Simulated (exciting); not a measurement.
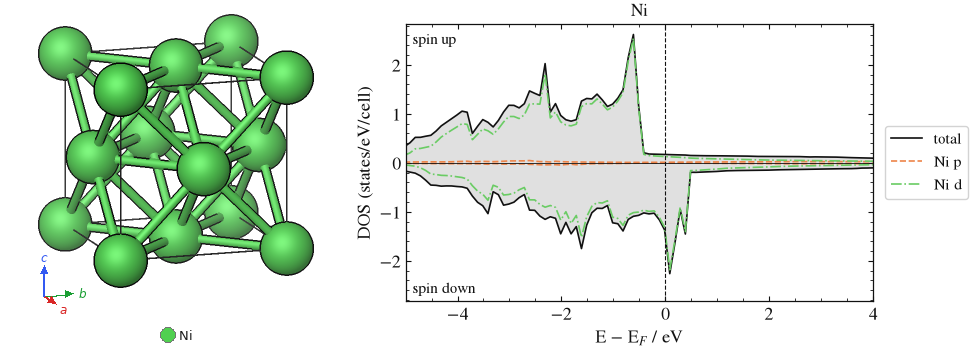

Density of states, beside the structure. Energies are counted from the Fermi level. The partial curves are projected inside the muffin-tin spheres; the rest of the total lies in parts that aren't drawn and between the spheres. Spin-down states are drawn negative.

The material is fcc Ni, space group Fm-3m, 1 atom in the primitive cell; cubic a = 3.475 Å.

exciting sodium; PBE, all-electron LAPW+lo, shipped species files, valence relativity iora*, collinear spin, ferromagnetic start, no spin-orbit coupling, 13×13×13 k mesh, Fermi-Dirac smearing of 0.05 eV.

Q: What is the density of states at the Fermi level?

A: It is a metal. The density of states is about 1.8 per eV and cell at the Fermi level (mean within 0.1 eV) and changes fast nearby: within 0.3 eV it runs from 1.1 to 2.4 per eV and cell.

Q: Which states dominate at the Fermi level?

A: By projected weight, the states within 0.3 eV of the Fermi level are Ni d almost alone (inside the spheres).

Q: Is the cell magnetic? Give the net moment.

A: The two spin channels differ: the cell has a net moment of 0.6 μB, with spin up in the majority.

The run ends ferromagnetic, with 0.63 μB a cell.

The PBE band structure behind this took 1.9 min on one thread of Arm Neoverse V2. The command was `OMP_NUM_THREADS=1 exciting_smp`. The host was shared with other jobs.
